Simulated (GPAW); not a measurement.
System: CdI2-type MgBr2, space group P-3m1, 3 atoms in the cell.

```cif
data_structure
_symmetry_space_group_name_H-M 'P 1'
_symmetry_Int_Tables_number 1
_cell_length_a 3.8100
_cell_length_b 3.8100
_cell_length_c 6.2600
_cell_angle_alpha 90.000
_cell_angle_beta 90.000
_cell_angle_gamma 120.000
_cell_volume 78.70
loop_
_atom_site_label
_atom_site_type_symbol
_atom_site_fract_x
_atom_site_fract_y
_atom_site_fract_z
_atom_site_occupancy
Br1 Br 0.66667 0.33333 0.75000 1
Br2 Br 0.33333 0.66667 0.25000 1
Mg1 Mg 0.00000 0.00000 0.00000 1
```

Method: PBEsol, PAW data sets generated in the run's folder for this functional, spin-orbit coupling, no magnetisation, 8×8×5 k mesh, 800 eV cutoff (GPAW 26.7.0).

What does the calculation give for the electronic structure? The path is Γ–M–K–Γ–A–L–H–A|L–M|K–H.

The material is gapped. The gap along this path is 3.95 eV and direct: both edges lie at Γ. The top valence band spans 1.4 eV and the lowest conduction band 2.3 eV. The direct gaps are 5.75 eV at M, 5.70 eV at L and 6.93 eV at H.

Spin-orbit coupling was added after a scalar SCF, so levels and gaps hold it while energy, forces, pressure and moments don't. This program's spin-orbit splittings come out too wide for heavy elements. The cell's inner coordinates are idealised or old. LDA, GGA and most meta-GGA functionals understate gaps.

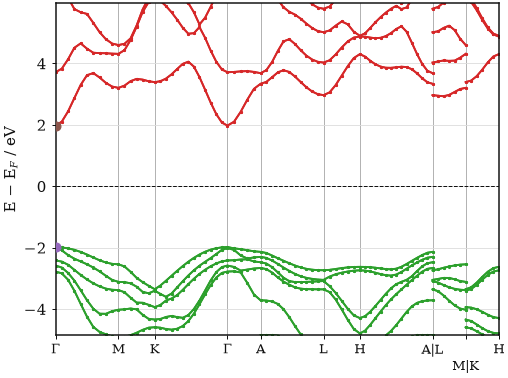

Band structure. Energies are counted from the Fermi level.

Time and hardware: the PBEsol band structure behind this (3 atoms in its input) took 4 min of wall time on one thread of AMD EPYC 7571. The host was shared with other jobs, which can slow a run.
